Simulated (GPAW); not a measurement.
# MgB2 (P6/mmm) in GPAW: settings compared

The runs below take MgB2 through single point, relaxation of cell and atoms, with PBE, PBEsol.

All numbers are computed with GPAW 26.7.0; they aren't measurements. Logs are shortened: lines on timing, memory, paths and dates and some standing lists are left out, and cuts for length are marked. The log counts tension as positive stress, the text compression.

**1. The crystal as given**

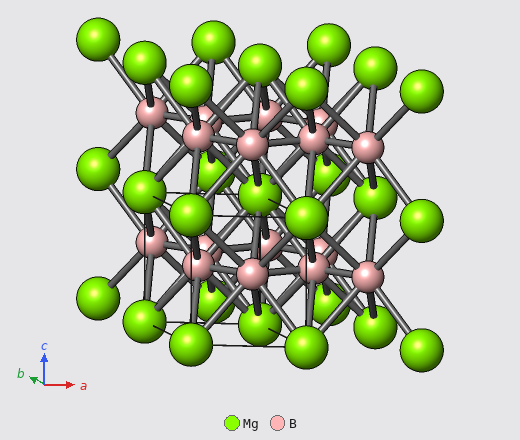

The structure, seen slightly off an axis (magnesium green, boron pink).

**2. Single point, PBE**

The input, run.py:

```python
from ase.dft.bandgap import bandgap
from ase.io import read, write
from ase.units import GPa
from gpaw import GPAW, PW

atoms = read('MgB2.xyz')

calc = GPAW(mode=PW(550),
            xc='PBE',
            kpts={'size': (8, 8, 6), 'gamma': True},
            occupations={'name': 'fermi-dirac', 'width': 0.05},
            nbands=17,
            maxiter=120,
            txt='gpaw.txt')
atoms.calc = calc
energy = atoms.get_potential_energy()
forces = atoms.get_forces()
stress = atoms.get_stress()
calc.write('gs.gpw')
write('result.traj', atoms)
print(f'Energy: {energy:.6f} eV')
print('Forces (eV/A):')
print(forces.round(4))
print('Stress (GPa):', (stress / GPa).round(3))
print('Fermi level:', round(calc.get_fermi_level(), 4), 'eV')
print(f'Gap: {bandgap(calc)[0]:.4f} eV, direct: {bandgap(calc, direct=True)[0]:.4f} eV')
```

The input, MgB2.xyz:

```xyz
3
Lattice="3.0850000000 0.0000000000 0.0000000000 -1.5425000000 2.6716883707 0.0000000000 0.0000000000 0.0000000000 3.5230000000" Properties=species:S:1:pos:R:3 pbc="T T T"
Mg     0.0000000000      0.0000000000      0.0000000000
B      1.5425000002      0.8905627901      1.7615000000
B     -0.0000000002      1.7811255806      1.7615000000
```

Potentials or basis: GPAW PAW data sets (gpaw-data 1.2.1), pw.

Launch:

```bash
$ OMP_NUM_THREADS=1 python run.py
```

gpaw.txt:

```text
__  _  _
 | _ |_)|_||  |
 |__||  | ||/\| - 26.7.0

Input parameters:
  mode=PW(ecut=550.0),
  kpts=MonkhorstPack(size=(8, 8, 6), gamma=True),
  maxiter=120,
  nbands=17,
  occupations=Occupations(name='fermi-dirac', width=0.05),
  xc=XC(name='PBE')

Diagonalizing LCAO Hamiltonian
Converting LCAO to pw mode

         B  B

       Mg

Atoms  # Å, Bohr magnetons
|   | symbol |         x |        y |        z |    initial magnetic moments |
|---|--------|-----------|----------|----------|-----------------------------|
| 0 |     Mg |  0.000000 | 0.000000 | 0.000000 | ( 0.0000,  0.0000,  0.0000) |
| 1 |      B |  1.542500 | 0.890563 | 1.761500 | ( 0.0000,  0.0000,  0.0000) |
| 2 |      B | -0.000000 | 1.781126 | 1.761500 | ( 0.0000,  0.0000,  0.0000) |

Unit cell  # Å
| periodic |         x |        y |        z |  lengths |     angles |
|----------|-----------|----------|----------|----------|------------|
|      yes |  3.085000 | 0.000000 | 0.000000 | 3.085000 |  90.000000 |
|      yes | -1.542500 | 2.671688 | 0.000000 | 3.085000 |  90.000000 |
|      yes |  0.000000 | 0.000000 | 3.523000 | 3.523000 | 120.000000 |

Number of symmetries: 24
Symmetry operations  # r_c * U_cc + t_c -> r_c
|    | kind |            matrix            |
|----|------|------------------------------|
|  0 |  σ   |  1, 1, 0,  0,-1, 0,  0, 0, 1 |
|  1 |  C2  |  1, 1, 0,  0,-1, 0,  0, 0,-1 |
|  2 |  C6  |  1, 1, 0, -1, 0, 0,  0, 0, 1 |
|  3 |  S6  |  1, 1, 0, -1, 0, 0,  0, 0,-1 |
|  4 |  E   |  1, 0, 0,  0, 1, 0,  0, 0, 1 |
|  5 |  σ   |  1, 0, 0,  0, 1, 0,  0, 0,-1 |
|  6 |  σ   |  1, 0, 0, -1,-1, 0,  0, 0, 1 |
|  7 |  C2  |  1, 0, 0, -1,-1, 0,  0, 0,-1 |
|  8 |  σ   |  0, 1, 0,  1, 0, 0,  0, 0, 1 |
|  9 |  C2  |  0, 1, 0,  1, 0, 0,  0, 0,-1 |
| 10 |  C3  |  0, 1, 0, -1,-1, 0,  0, 0, 1 |
| 11 |  S3  |  0, 1, 0, -1,-1, 0,  0, 0,-1 |
| 12 |  C6  |  0,-1, 0,  1, 1, 0,  0, 0, 1 |
| 13 |  S6  |  0,-1, 0,  1, 1, 0,  0, 0,-1 |
| 14 |  σ   |  0,-1, 0, -1, 0, 0,  0, 0, 1 |
| 15 |  C2  |  0,-1, 0, -1, 0, 0,  0, 0,-1 |
| 16 |  σ   | -1, 0, 0,  1, 1, 0,  0, 0, 1 |
| 17 |  C2  | -1, 0, 0,  1, 1, 0,  0, 0,-1 |
| 18 |  C2  | -1, 0, 0,  0,-1, 0,  0, 0, 1 |
| 19 |  i   | -1, 0, 0,  0,-1, 0,  0, 0,-1 |
| 20 |  C3  | -1,-1, 0,  1, 0, 0,  0, 0, 1 |
| 21 |  S3  | -1,-1, 0,  1, 0, 0,  0, 0,-1 |
| 22 |  σ   | -1,-1, 0,  0, 1, 0,  0, 0, 1 |
| 23 |  C2  | -1,-1, 0,  0, 1, 0,  0, 0,-1 |

BZ-sampling:
  Number of BZ points: 384
  Number of IBZ points: 40

  Monkhorst-Pack size: [8, 8, 6]
  Monkhorst-Pack shift: [0.0625, 0.0625, 0.08333333333333333]

K-points  # in reciprocal-cell coordinates
|     |                                coordinates |     weight |
|-----|--------------------------------------------|------------|
|   0 | (  0.00000000,   0.00000000,   0.00000000) | 0.00260417 |
|   1 | (  0.00000000,   0.00000000,   0.16666667) | 0.00520833 |
|   2 | (  0.00000000,   0.00000000,   0.33333333) | 0.00520833 |
|   3 | (  0.00000000,   0.00000000,   0.50000000) | 0.00260417 |
|   4 | (  0.12500000,   0.00000000,   0.00000000) | 0.01562500 |
|   5 | (  0.12500000,   0.00000000,   0.16666667) | 0.03125000 |
|   6 | (  0.12500000,   0.00000000,   0.33333333) | 0.03125000 |
|   7 | (  0.12500000,   0.00000000,   0.50000000) | 0.01562500 |
|   8 | (  0.25000000,  -0.12500000,   0.00000000) | 0.01562500 |
|   9 | (  0.25000000,  -0.12500000,   0.16666667) | 0.03125000 |
| ... |                                            |            |
|  39 | (  0.50000000,   0.50000000,   0.50000000) | 0.00781250 |

Plane wave coefficients: 864
Cutoff: 550.0 eV

Spin-components: 1 (collinear spins)
Bands:           17
Projectors:      15
Spin-degeneracy: 2
Datatype:        complex128

Parallelization:
  kpt:    1
  domain: 1
  band:   1

Density:
  Valence electrons: 16.0
  Components: 1
  Grid points: [18 18 20]
  Charge: 0.0  # |e|

Potential:
  Grid points: [18 18 20]

species:
  Mg:
    name:    Magnesium
    Z:       12.0
    valence: 10
    core:    2
    charge:  0.0  # [|e|]
    compensation charges:
      type: gauss
      rc: 0.33  # [Å]
      lmax: 2
    cutoffs:
      filter: 1.86  # [Å]
      core: 0.54  # [Å]
    projectors
    | kind |    occ | energy [eV] | rcut [Å] |
    |------|--------|-------------|----------|
    |   2s |  2.000 |     -79.840 |    1.090 |
    |   3s |  2.000 |      -4.705 |    1.090 |
    |   2p |  6.000 |     -46.613 |    1.085 |
    |   3p |  0.000 |      -1.330 |    1.085 |
    |    d |        |       0.000 |    1.037 |

    Using partial waves for Mg as LCAO basis

  B:
    name:    Boron
    Z:       5.0
    valence: 3
    core:    2
    charge:  0.0  # [|e|]
    compensation charges:
      type: gauss
      rc: 0.20  # [Å]
      lmax: 2
    cutoffs:
      filter: 1.14  # [Å]
      core: 1.38  # [Å]
    projectors
    | kind |    occ | energy [eV] | rcut [Å] |
    |------|--------|-------------|----------|
    |   2s |  2.000 |      -9.443 |    0.635 |
    |   2p |  1.000 |      -3.606 |    0.635 |
    |    s |        |      17.768 |    0.635 |
    |    p |        |      23.605 |    0.635 |
    |    d |        |       0.000 |    0.635 |

    Using partial waves for B as LCAO basis

Reference energy: -6788.624023  # eV

eigensolver:
  PPCG
  Converge bands: occupied
  niter=2

density mixing:
  MSR1-Mixer
  Pratt-step length: 0.05
  Maximum mixing coefficient: 0.75
  Old densities: 10
  SVD Regularization: 0.005
  Good broyden scale: 1.0
  Trust region scale: 1.0
  Backstep threshold: 4.0
  History deletion threshold: 6.0
  Fourier metric: weight=20.0, sigma=0.015

occupation numbers:
  Fermi-Dirac:
    width: 0.0500  # eV

poisson solver:
  ecut: 4400.0  # eV

xc functional:
  name: PBE with 2 nearest neighbor stencil

convergence criteria:
- Maximum [total energy] change in last 3 cyles: 0.0005 eV / valence electron
- Maximum integral of absolute [dens]ity change: 0.0001 electrons / valence electron
- Maximum integral of absolute [eigenst]ate change: 4e-08 eV^2 / valence electron
maximum number of iterations: 120

SCF iterations
|iter     | |      energy | eigst |  dens |
|---------|-|-------------|-------|-------|
|iter:   1| |  -16.843095 | +0.04 |       |
|iter:   2| |  -16.572572 | -2.42 | -0.95 |
|iter:   3| |  -15.394052 | -1.33 | -0.99 |
|iter:   4| |  -15.393068 | -3.34 | -1.79 |
|iter:   5| |  -15.394580c| -3.82 | -2.10 |
|iter:   6| |  -15.394519c| -5.17 | -2.87 |
|iter:   7| |  -15.394504c| -5.98 | -3.39 |
|iter:   8| |  -15.394504c| -7.89c| -4.15c|

Converged in 8 steps
Energy contributions relative to reference atoms: (reference = -6788.624023)

Energy contributions:
  Kinetic:          10.308009
  Coulomb:          -6.367933
  Zero:             -0.031172
  External:          0.000000
  Xc:              -19.298348
  Entropy:          -0.010121
  Spinorbit:         0.000000
  ----------------------------
  Free energy:     -15.399565
  Extrapolated:    -15.394504

dipole moment: (-2.214990, -3.836475, -5.058937)  # |e|*Ang

Fermi level: 7.208
Eigenvalues  # (at kpt = [0.000, 0.000, 0.000])
| band index |      eig [eV] | occ [0-2] |
|------------|---------------|-----------|
|          0 |       -68.080 |     2.000 |
|          1 |       -34.852 |     2.000 |
|          2 |       -34.852 |     2.000 |
|          3 |       -34.839 |     2.000 |
|          4 |        -5.198 |     2.000 |
|          5 |         4.276 |     2.000 |
|          6 |         7.564 |     0.002 |
|          7 |         7.564 |     0.002 |
|          8 |         8.871 |     0.000 |
|          9 |        13.505 |     0.000 |
|         10 |        13.505 |     0.000 |
|         11 |        15.285 |     0.000 |
|         12 |        17.135 |     0.000 |
|         13 |        19.899 |     0.000 |
|        ... |               |           |
|         16 |        26.285 |     0.000 |

No gap
No difference between direct/indirect transitions

Forces  # eV/Ang
|        x |       y |       z |
|----------|---------|---------|
| -0.00000 | 0.00000 | 0.00000 |  # Mg   0
|  0.00000 | 0.00000 | 0.00000 |  # B    1
| -0.00000 | 0.00000 | 0.00000 |  # B    2

Stress tensor  # eV/Ang^3
|         x |        y |        z |
|-----------|----------|----------|
|  0.005784 | 0.000000 | 0.000000 |
| -0.000000 | 0.005784 | 0.000000 |
|  0.000000 | 0.000000 | 0.009924 |

# Writing to gs.gpw (mode='')
```

It took 13 s on 1 thread of Arm Neoverse V1, shared host; peak memory 0.14 GiB.

These settings aren't checked as converged: the numbers below hold their error.

Results:

| Property | Result |
| --- | --- |
| Free energy | -15.3996 eV |
| Pressure | -1.1 GPa |
| Band gap on the k mesh | none (metal or under the smearing width) |

Caveat: the cutoff is short for stress and forces, so pressures can be off by a GPa or more.

**3. Relaxation of cell and atoms, PBEsol**

The input, run.py:

```python
from ase import Atoms
from ase.filters import FrechetCellFilter
from ase.io import write
from ase.optimize import BFGS
from gpaw import GPAW, PW, setup_paths

setup_paths.insert(0, '.')

atoms = Atoms(['Mg', 'B', 'B'],
              cell=[[3.085, 0.0, 0.0],
                    [-1.5425, 2.6716883707, 0.0],
                    [0.0, 0.0, 3.523]],
              scaled_positions=[[0.0, 0.0, 0.0],
                                [0.6666666667, 0.3333333333, 0.5],
                                [0.3333333333, 0.6666666667, 0.5]],
              pbc=True)

calc = GPAW(mode=PW(800),
            xc='PBEsol',
            kpts={'size': (7, 7, 6), 'gamma': True},
            occupations={'name': 'fermi-dirac', 'width': 0.05},
            nbands=17,
            convergence={'density': 1e-05, 'forces': 0.0001},
            maxiter=150,
            txt='gpaw.txt')
atoms.calc = calc
opt = BFGS(FrechetCellFilter(atoms), trajectory='relax.traj', logfile='-')
done = opt.run(fmax=0.02, steps=60)
calc.write('gs.gpw')
write('result.traj', atoms)
print('Converged:', done)
print('Cell:', atoms.cell.cellpar().round(4))
print('Volume:', round(atoms.get_volume(), 4))
print(atoms.get_scaled_positions().round(5))
```

Potentials or basis: PAW data sets generated in the run's folder for this functional, pw.

Launch:

```bash
$ gpaw-setup -f PBEsol B Mg
$ OMP_NUM_THREADS=1 python run.py
```

It took 30 s on 1 thread of Arm Neoverse V2, shared host; peak memory 0.19 GiB.

It converged, with:

```yaml
Free_energy: -16.4378 eV
Relaxed_volume: 9.48 Å³/atom
Relaxed_cell: a = 3.059 Å, b = 3.059 Å, c = 3.510 Å, α = 90.00°, β = 90.00°, γ = 120.00°
Space_group_after_relaxing: P6/mmm (No. 191)
Energy_gained_by_relaxing: 2.1 meV/atom
Ionic_steps: 3
Pressure_after_relaxing: 0.0 GPa
Band_gap_on_the_k_mesh: none (metal or under the smearing width)
```

Stress tensor (GPa, compression positive):
```
 0.10  0.00  0.00
 0.00  0.10  0.00
 0.00  0.00 -0.08
```

The path:
```tsv
step	energy change (eV)	largest force (eV/Å)	pressure (GPa)	volume (Å³)
1	0.0000	0.0000	-3.27	29.04
2	-0.0016	0.0000	-2.83	28.96
3	-0.0062	0.0000	0.04	28.44
```

Final structure:
```
Mg B
1.0
     3.05892    0.00000    0.00000
    -1.52946    2.64910    0.00000
     0.00000    0.00000    3.51015
Mg B
1 2
Cartesian
  0.0000 0.0000 0.0000
  1.5295 0.8830 1.7551
  0.0000 1.7661 1.7551
```

Levels at points of the mesh, in eV from the Fermi level:
```
           k point  band 4  band 5  band 6  band 7  band 8  band 9  band 10  band 11  band 12  band 13
(0.00, 0.00, 0.00)  -41.67  -12.39   -2.88    0.53    0.53    1.75     6.54     6.54     8.55    10.29
(0.00, 0.00, 0.50)  -41.68  -11.09   -7.39    0.91    0.91    6.86     6.86     8.27    10.14    10.40
```

Caveat: later steps reuse the first step's grids.
